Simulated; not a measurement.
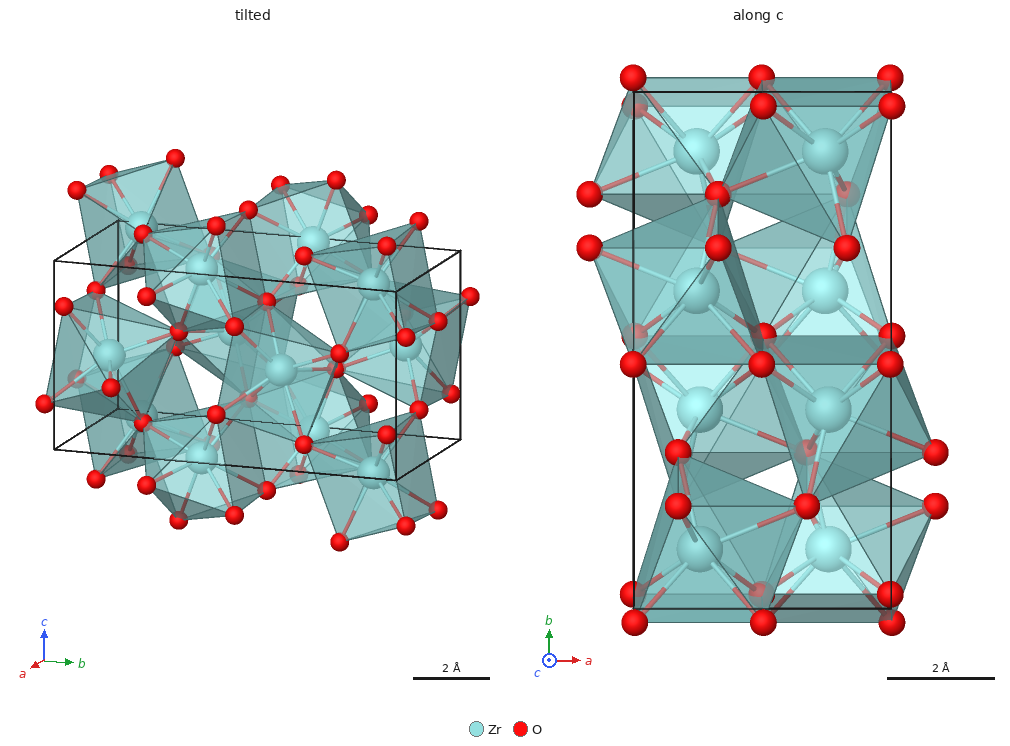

Polyhedral model, viewed slightly off an axis and along the c axis. The conventional unit cell is drawn as a box. Some atoms of the next cells are drawn as well. Cell: a = 4.837 Å, b = 9.716 Å, c = 5.164 Å, α = 90.00°, β = 90.00°, γ = 90.00°.

State composition, symmetry and coordination.

Chemical formula ZrO2. The atoms follow space group Pbca (No. 61); the Bravais lattice is primitive orthorhombic. Atoms per cell: 24 (8 Zr, 16 O). The Zr atoms are each bonded to seven O at about 2.0 to 2.2 Å. O takes two kinds of site: 8c with three Zr at about 2.0 to 2.2 Å; 8c with four Zr in a distorted tetrahedral arrangement at about 2.1 to 2.2 Å. Not all metal-metal contacts are counted. The bonds build a three-dimensional framework.

It goes back to a structure listed in the Materials Project. It was relaxed at fixed volume with the program, DFT PBE, scalar-relativistic, plane waves, PAW.

At this level of theory the cell isn't at rest (compressed, at 31 GPa), so its distances can differ from those at equilibrium, the more so the softer the solid.

Time and hardware: the PBE fixed-volume relaxation behind this (24 atoms in its input) needed 2.9 min on 4 threads of Intel Xeon at 2.7 GHz, with a peak memory of 1.5 GiB. The host was shared with other jobs. The program was a development build.
